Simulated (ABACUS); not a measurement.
**MoS2: geometry relaxation (part 1 of 4)**

- system: MoS2 (P-6m2, 3 atoms in the cell)
- method: Kohn-Sham DFT of a periodic cell, PBE, GBRV ultrasoft 1.5 PBE, no spin polarisation (ABACUS 3.10.1)

The structure derives from a Materials Project entry.

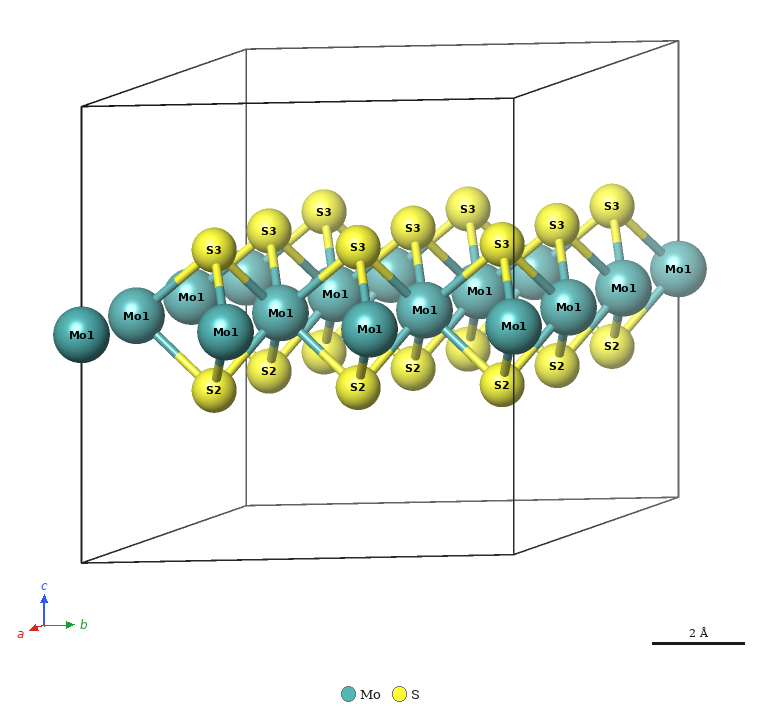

Figure 1. The starting structure (ball-and-stick view of the 3 × 3 repeat of the cell, with the vacuum cut short, seen slightly off an axis; atoms are numbered from 1 in the order of the input). Near neighbours in the crystal (not all of them lie inside the picture): Mo has 6 S at 2.41 Å; S has 3 Mo at 2.41 Å.

Summary:

| quantity | value |
| --- | --- |
| outcome | converged |
| space group (tolerance 0.01 Å) | P-6m2 (187) |
| electrons treated | 26 |
| free energy | −2554.2188 eV |
| Fermi energy | 0.658 eV |
| gap on the k-point mesh | 1.84 eV |
| pressure | 0.00 GPa |
| final volume | 152.68 Å³ |
| largest force (length of the vector) at the end | 0.003 eV/Å |
| final cell | a = 3.183 Å, b = 3.183 Å, c = 17.406 Å, α = 90.00°, β = 90.00°, γ = 120.00° |
| hardware | 4 threads of Intel Xeon @ 2.50GHz (Skylake/Cascade Lake), 32 GiB of memory available, shared host |

The input:
```python
"""ABACUS run from a structure file: ASE reads it, the script writes STRU, KPT and INPUT."""
import re
import subprocess
from ase.io import read
from ase.units import Bohr

atoms = read("MoS2.xyz")
atoms = atoms[(-atoms.numbers).argsort(kind="stable")]  # ABACUS lists atoms element by element
pseudo = {'Mo': 'mo_pbe_v1.uspp.F.UPF', 'S': 's_pbe_v1.4.uspp.F.UPF'}
orbital = {}
magmoms = None
kmesh = [8, 8, 2]
params = {
    'suffix': 'MoS2',
    'calculation': 'cell-relax',
    'basis_type': 'pw',
    'pseudo_dir': './',
    'symmetry': 1,
    'dft_functional': 'pbe',
    'ecutwfc': 40,
    'pseudo_rcut': 10,
    'nspin': 1,
    'nbands': 17,
    'ks_solver': 'dav',
    'smearing_method': 'fd',
    'smearing_sigma': 0.00367493,
    'scf_thr': 1e-08,
    'scf_nmax': 100,
    'mixing_type': 'broyden',
    'mixing_beta': 0.7,
    'cal_force': 1,
    'cal_stress': 1,
    'ecutrho': 320,
    'relax_nmax': 60,
    'force_thr_ev': 0.01,
    'relax_method': 'cg',
    'out_stru': 1,
    'stress_thr': 0.2,
    'kpar': 4,
}

symbols = atoms.get_chemical_symbols()
elements = list(dict.fromkeys(symbols))
lines = ["ATOMIC_SPECIES"] + [f"{e} {atoms.get_masses()[symbols.index(e)]:.4f} {pseudo[e]}" for e in elements]
if orbital:
    lines += ["", "NUMERICAL_ORBITAL"] + [orbital[e] for e in elements]
lines += ["", "LATTICE_CONSTANT", f"{1 / Bohr:.10f}", "", "LATTICE_VECTORS"]
lines += [" ".join(f"{x:.10f}" for x in v) for v in atoms.cell]
lines += ["", "ATOMIC_POSITIONS", "Direct"]
for e in elements:
    lines += ["", e, "0.0", str(symbols.count(e))]
    for i, p in enumerate(atoms.get_scaled_positions(wrap=False)):
        if symbols[i] == e:
            mag = "" if magmoms is None else " mag " + " ".join(str(x) for x in (magmoms[i] if isinstance(magmoms[i], list) else [magmoms[i]]))
            lines.append(" ".join(f"{x:.10f}" for x in p) + " 1 1 1" + mag)
open("STRU", "w").write("\n".join(lines) + "\n")
open("KPT", "w").write("K_POINTS\n0\nGamma\n%d %d %d 0 0 0\n" % tuple(kmesh))
open("INPUT", "w").write("INPUT_PARAMETERS\n" + "".join(f"{k:<20s}{v}\n" for k, v in params.items()))

done = subprocess.run(['mpirun', '-np', '4', 'abacus'])
if done.returncode:
    raise SystemExit(done.returncode)
log = open("OUT.MoS2/running_cell-relax.log").read()
print("final energy (eV):", re.findall(r"FINAL_ETOT_IS (\S+)", log))
```

File MoS2.xyz:
```
3
Lattice="3.1841260822 0.0000000000 0.0000000000 -1.5920630411 2.7575340760 0.0000000000 0.0000000000 0.0000000000 17.3345999500" Properties=species:S:1:pos:R:3 pbc="T T T"
Mo     0.0000000000      0.0000000000      0.0000000000
S     -0.0000000002      1.8383560508     15.7832749434
S     -0.0000000002      1.8383560508      1.5513250066
```

File INPUT:
```
INPUT_PARAMETERS
suffix              MoS2
calculation         cell-relax
basis_type          pw
pseudo_dir          ./
symmetry            1
dft_functional      pbe
ecutwfc             40
pseudo_rcut         10
nspin               1
nbands              17
ks_solver           dav
smearing_method     fd
smearing_sigma      0.00367493
scf_thr             1e-08
scf_nmax            100
mixing_type         broyden
mixing_beta         0.7
cal_force           1
cal_stress          1
ecutrho             320
relax_nmax          60
force_thr_ev        0.01
relax_method        cg
out_stru            1
stress_thr          0.2
kpar                4
```

File STRU:
```
ATOMIC_SPECIES
Mo 95.9500 mo_pbe_v1.uspp.F.UPF
S 32.0600 s_pbe_v1.4.uspp.F.UPF

LATTICE_CONSTANT
1.8897261258

LATTICE_VECTORS
3.1841260822 0.0000000000 0.0000000000
-1.5920630411 2.7575340760 0.0000000000
0.0000000000 0.0000000000 17.3345999500

ATOMIC_POSITIONS
Direct

Mo
0.0
1
0.0000000000 0.0000000000 0.0000000000 1 1 1

S
0.0
2
0.3333333333 0.6666666667 0.9105070200 1 1 1
0.3333333333 0.6666666667 0.0894929800 1 1 1
```

File KPT:
```
K_POINTS
0
Gamma
8 8 2 0 0 0
```

Launched with:
```bash
OMP_NUM_THREADS=1 python run_abacus.py > log
```

What the program printed:
```
ABACUS v3.10.1

               Atomic-orbital Based Ab-initio Computation at UStc

 ------------------------------------------------------------------------------------

 READING GENERAL INFORMATION
                           global_out_dir = OUT.MoS2/
                           global_in_card = INPUT
                               pseudo_dir = ./
                              orbital_dir =
                                    DSIZE = 4
                                    GSIZE = 1

 READING UNITCELL INFORMATION
                                    ntype = 2
                  lattice constant (Bohr) = 1.88973
              lattice constant (Angstrom) = 1

 READING ATOM TYPE 1
                               atom label = Mo
                      L=0, number of zeta = 1
                      L=1, number of zeta = 1
                      L=2, number of zeta = 1
             number of atom for this type = 1

 READING ATOM TYPE 2
                               atom label = S
                      L=0, number of zeta = 1
                      L=1, number of zeta = 1
                      L=2, number of zeta = 1
             number of atom for this type = 2

                        TOTAL ATOM NUMBER = 3
DIRECT COORDINATES
    atom                   x                   y                   z     mag                  vx                  vy                  vz
taud_Mo1            0.0000000000        0.0000000000        0.0000000000  0.0000        0.0000000000        0.0000000000        0.0000000000
taud_S1            0.3333333333        0.6666666667        0.9105070200  0.0000        0.0000000000        0.0000000000        0.0000000000
taud_S2            0.3333333333        0.6666666667        0.0894929800  0.0000        0.0000000000        0.0000000000        0.0000000000

                          Volume (Bohr^3) = 1027.12
                             Volume (A^3) = 152.203

 Lattice vectors: (Cartesian coordinate: in unit of a_0)
             +3.18413                  +0                  +0
             -1.59206            +2.75753                  +0
                   +0                  +0            +17.3346
 Reciprocal vectors: (Cartesian coordinate: in unit of 2 pi/a_0)
            +0.314058           +0.181321                  -0
                   -0           +0.362643                  -0
                   +0                  -0          +0.0576881
 The esolver type has been set to : ksdft_pw

                PAO radial cut off (Bohr) = 10

 Read in pseudopotential file is mo_pbe_v1.uspp.F.UPF
                     pseudopotential type = US
          exchange-correlation functional = PBE
                 nonlocal core correction = 1
                        valence electrons = 14
                                     lmax = 2
                           number of zeta = 5
                     number of projectors = 6
                           L of projector = 0
                           L of projector = 0
                           L of projector = 1
                           L of projector = 1
                           L of projector = 2
                           L of projector = 2
                PAO radial cut off (Bohr) = 10

 Read in pseudopotential file is s_pbe_v1.4.uspp.F.UPF
                     pseudopotential type = US
          exchange-correlation functional = PBE
                 nonlocal core correction = 1
                        valence electrons = 6
                                     lmax = 2
                           number of zeta = 2
                     number of projectors = 6
                           L of projector = 0
                           L of projector = 0
                           L of projector = 1
                           L of projector = 1
                           L of projector = 2
                           L of projector = 2
     initial pseudo atomic orbital number = 21

 SETUP THE ELECTRONS NUMBER
            electron number of element Mo = 14
      total electron number of element Mo = 14
             electron number of element S = 6
       total electron number of element S = 12
            AUTOSET number of electrons:  = 26
                           occupied bands = 13
                                   NBANDS = 17
                                   NLOCAL = 27

%%%%%%%%%%%%%%%%%%%%%%%%%%%%%%%%%%%%%%%%%%%%%%%%%%%%%%%%%%%%%%%%%%%%%%%%%%%%%%%%%%%%%%%%%%%%%%%%%%%%%%%%%%
 Warning: the number of valence electrons in pseudopotential > 6 for Mo: [Kr] 4d5 5s1
 Pseudopotentials with additional electrons can yield (more) accurate outcomes, but may be less efficient.
 If you're confident that your chosen pseudopotential is appropriate, you can safely ignore this warning.
%%%%%%%%%%%%%%%%%%%%%%%%%%%%%%%%%%%%%%%%%%%%%%%%%%%%%%%%%%%%%%%%%%%%%%%%%%%%%%%%%%%%%%%%%%%%%%%%%%%%%%%%%%

 SETUP THE PLANE WAVE BASIS
 energy cutoff for charge/potential (unit:Ry) = 160
            fft grid for charge/potential = [ 25, 25, 135 ]
                        fft grid division = [ 1, 1, 1 ]
        big fft grid for charge/potential = [ 36, 36, 192 ]
                                     nbxx = 248832
                                     nrxx = 84375

 SETUP PLANE WAVES FOR CHARGE/POTENTIAL
                    number of plane waves = 34955
                         number of sticks = 397

 PARALLEL PW FOR CHARGE/POTENTIAL
     PROC   COLUMNS(POT)             PW
        1            397          34955
 --------------- sum -------------------
        1            397          34955
                            number of |g| = 1856
                                  max |g| = 14.4726
                                  min |g| = 0

 energy cutoff for dense charge/potential (unit:Ry) = 320
      fft grid for dense charge/potential = [ 36, 36, 192 ]
                                     nrxx = 248832

 SETUP PLANE WAVES FOR dense CHARGE/POTENTIAL
                    number of plane waves = 99283
                         number of sticks = 805

 PARALLEL PW FOR dense CHARGE/POTENTIAL
     PROC   COLUMNS(POT)             PW
        1            805          99283
 --------------- sum -------------------
        1            805          99283
                            number of |g| = 4715
                                  max |g| = 28.9453
                                  min |g| = 0

----------- Double Check Mixing Parameters Begin ------------
mixing_type: broyden
mixing_beta: 0.7
mixing_gg0: 1
mixing_gg0_min: 0.1
mixing_ndim: 8
----------- Double Check Mixing Parameters End ------------

 LATTICE VECTORS: (CARTESIAN COORDINATE: IN UNIT OF A0)
             +3.18413                  +0                  +0
             -1.59206            +2.75753                  +0
                   +0                  +0            +17.3346
                       right hand lattice = 1
                                   NORM_A = 3.18413
                                   NORM_B = 3.18413
                                   NORM_C = 17.3346
                           ALPHA (DEGREE) = 90
                           BETA  (DEGREE) = 90
                           GAMMA (DEGREE) = 120

 The lattice vectors have been changed (STRU_SIMPLE.cif)

(for optimal symmetric configuration:)
                             BRAVAIS TYPE = 4
                     BRAVAIS LATTICE NAME = 04. Hexagonal cell
                                    ibrav = 4
                                    IBRAV = 4
                                  BRAVAIS = HEXAGONAL CELL
                       LATTICE CONSTANT A = 3.18413
                                C/A RATIO = 5.44407
Original cell was already a primitive cell.
                        ROTATION MATRICES = 24
              PURE POINT GROUP OPERATIONS = 12
                   SPACE GROUP OPERATIONS = 12
                                       C2 = 3
                                       C3 = 2
                                       C4 = 0
                                       C6 = 0
                                       S1 = 4
                                       S3 = 2
                                       S4 = 0
                                       S6 = 0
                              POINT GROUP = D_3h
                                       C2 = 3
                                       C3 = 2
                                       C4 = 0
                                       C6 = 0
                                       S1 = 4
                                       S3 = 2
                                       S4 = 0
                                       S6 = 0
               POINT GROUP IN SPACE GROUP = D_3h

 SETUP K-POINTS
                                    nspin = 1
                   Input type of k points = Monkhorst-Pack(Gamma)
                                   nkstot = 128
                       right hand lattice = 1
(for reciprocal lattice: )
                             BRAVAIS TYPE = 4
                     BRAVAIS LATTICE NAME = 04. Hexagonal cell
                                    ibrav = 4
                       right hand lattice = 1
(for k-lattice: )
                             BRAVAIS TYPE = 4
                     BRAVAIS LATTICE NAME = 04. Hexagonal cell
                                    ibrav = 4
                       right hand lattice = 1
                        ROTATION MATRICES = 24
                               nkstot_ibz = 20
K-POINTS REDUCTION ACCORDING TO SYMMETRY
     IBZ    DIRECT_X    DIRECT_Y    DIRECT_Z  WEIGHT  ibz2bz
       1  0.00000000  0.00000000  0.00000000  0.0078       0
       2 -0.12500000  0.12500000  0.00000000  0.0469       1
       3 -0.25000000  0.25000000  0.00000000  0.0469       2
       4 -0.37500000  0.37500000  0.00000000  0.0469       3
       5  0.50000000  0.50000000  0.00000000  0.0234       4
       6 -0.12500000  0.25000000  0.00000000  0.0469       9
       7 -0.25000000  0.37500000  0.00000000  0.0938      10
       8  0.50000000  0.37500000  0.00000000  0.0938      11
       9  0.50000000  0.25000000  0.00000000  0.0469      18
      10  0.37500000  0.37500000  0.00000000  0.0469      19
      11  0.00000000  0.00000000  0.50000000  0.0078      64
      12 -0.12500000  0.12500000  0.50000000  0.0469      65
      13 -0.25000000  0.25000000  0.50000000  0.0469      66
      14 -0.37500000  0.37500000  0.50000000  0.0469      67
      15  0.50000000  0.50000000  0.50000000  0.0234      68
      16 -0.12500000  0.25000000  0.50000000  0.0469      73
      17 -0.25000000  0.37500000  0.50000000  0.0938      74
      18  0.50000000  0.37500000  0.50000000  0.0938      75
      19  0.50000000  0.25000000  0.50000000  0.0469      82
      20  0.37500000  0.37500000  0.50000000  0.0469      83

                               nkstot now = 20
[... K-POINTS DIRECT COORDINATES: 20 rows ...]

           k-point number in this process = 5
       minimum distributed K point number = 5
[... stars of the k points ...]

[... K-POINTS CARTESIAN COORDINATES: 5 rows ...]

[... K-POINTS DIRECT COORDINATES: 5 rows ...]

 SETUP PLANE WAVES FOR WAVE FUNCTIONS
     energy cutoff for wavefunc (unit:Ry) = 40
              fft grid for wave functions = [ 25, 25, 135 ]
                    number of plane waves = 6899
                         number of sticks = 139

 PARALLEL PW FOR WAVE FUNCTIONS
     PROC   COLUMNS(POT)             PW
        1            139           6899
 --------------- sum -------------------
        1            139           6899

 SETUP NONLOCAL PSEUDOPOTENTIALS IN PLANE WAVE BASIS
 Mo non-local projectors:
 projector 1 L=0
 projector 2 L=0
 projector 3 L=1
 projector 4 L=1
 projector 5 L=2
 projector 6 L=2
 S non-local projectors:
 projector 1 L=0
 projector 2 L=0
 projector 3 L=1
 projector 4 L=1
 projector 5 L=2
 projector 6 L=2
      TOTAL NUMBER OF NONLOCAL PROJECTORS = 54

 Init Non-Local PseudoPotential table :
 Init Non-Local-Pseudopotential done.

                                     npwx = 4394

 Make real space PAO into reciprocal space.
       max mesh points in Pseudopotential = 725
     dq(describe PAO in reciprocal space) = 0.01
                                    max q = 1272

 number of pseudo atomic orbitals for Mo is 5
WARNING: norm of atomic wavefunction # 3 of atomic type Mo is 0.999994, renormalized
WARNING: norm of atomic wavefunction # 4 of atomic type Mo is 0.999746, renormalized
WARNING: norm of atomic wavefunction # 5 of atomic type Mo is 0.988774, renormalized

 number of pseudo atomic orbitals for S is 2
WARNING: norm of atomic wavefunction # 2 of atomic type S is 0.999995, renormalized

 -------------------------------------------
 STEP OF RELAXATION : 1
 -------------------------------------------
                                 init_chg = atomic

 PW ALGORITHM --------------- ION=   1  ELEC=   1--------------------------------

 Notice: Threshold on eigenvalues was too large.
 hsover_error=0.26 > DRHO=0.122743
 Origin diag ethr = 0.01
 New diag ethr = 0.00047209

 Density error is 0.121197413033
                          Error Threshold = 0.00047208982502
----------------------------------------------------------
     Energy           Rydberg                 eV
----------------------------------------------------------
 E_KohnSham     -187.7123805963      -2553.9579612540
 E_Harris       -180.8821458765      -2461.0278503873
 E_Fermi        -0.0357687765        -0.4866591712
----------------------------------------------------------

 PW ALGORITHM --------------- ION=   1  ELEC=   2--------------------------------

 Density error is 0.0066141475302
                          Error Threshold = 0.000466143896281
----------------------------------------------------------
     Energy           Rydberg                 eV
----------------------------------------------------------
 E_KohnSham     -187.7313123579      -2554.2155410846
 E_Harris       -186.3651339111      -2535.6277297245
 E_Fermi        -0.0014759453        -0.0200812659
----------------------------------------------------------

 PW ALGORITHM --------------- ION=   1  ELEC=   3--------------------------------

 Density error is 0.00411172934788
                          Error Threshold = 2.54390289623e-05
----------------------------------------------------------
     Energy           Rydberg                 eV
```
